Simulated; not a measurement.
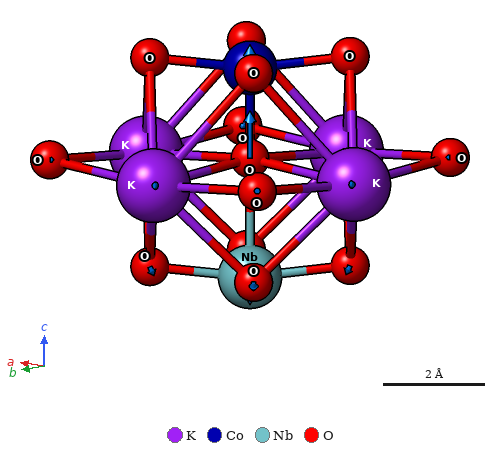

A relaxation of a defect cell of composition K8Nb7CoO24. The starting structure is drawn; blue arrows show the displacements, magnified 3 times.

The picture is a ball-and-stick view of the atoms within 4.2 Å of the atom that moves most (axes of the conventional cell (2 times the calculation's cell) (origin shifted)), seen from a free direction. Lengths and directions refer to the drawn axes.

Case: Co on a Nb site (a), charge +0, atoms relaxed at the host's cell.

Theory: DFT PBE, scalar-relativistic, plane waves, PAW. Set-up: plane-wave cutoff 420 eV; k-point mesh 2 × 2 × 2; occupations gaussian; smearing width 0.01 eV; collinear spin; atoms relaxed in a fixed cell; force threshold 0.025 eV/Å; at most 45 steps.

Question: Atoms of which element are displaced furthest, and by how much?

Answer: Oxygen: up to 0.33 Å, against 0.20 Å for niobium.

Question: Describe the change and its energy.

Answer: An O atom moves most: 0.33 Å along +c. Largest moves by element: O 0.33 Å, Nb 0.20 Å, Co 0.16 Å, K 0.05 Å. The cell doesn't change. Near-neighbour distances that change, for instance: Nb–O 2.387 → 2.913 Å, Co–O 1.834 → 1.668 Å, K–Nb 3.570 → 3.649 Å, Co–O 2.008 → 1.978 Å. Among the angles between lasting bonds that change: K–O–K 171.8° → 158.0°, K–O–Co 94.1° → 101.0°. The energy falls by 0.401 eV per cell of the calculation in 12 accepted moves (15 points after the start). Largest force component: 1.4 eV/Å at the start, 0.015 eV/Å at the end. The line search rejected the trial steps at points 3, 12, 14 of the run, counted from 0. Cost: 8.7 min on 4 threads of Arm Neoverse V1 (shared host), peak memory 2.6 GiB.

Limits of the set-up: the k-point mesh may be coarse for a cell with partly filled bands; the periodic images lie only 8.4 Å apart, so the values are limited by the cell's size.
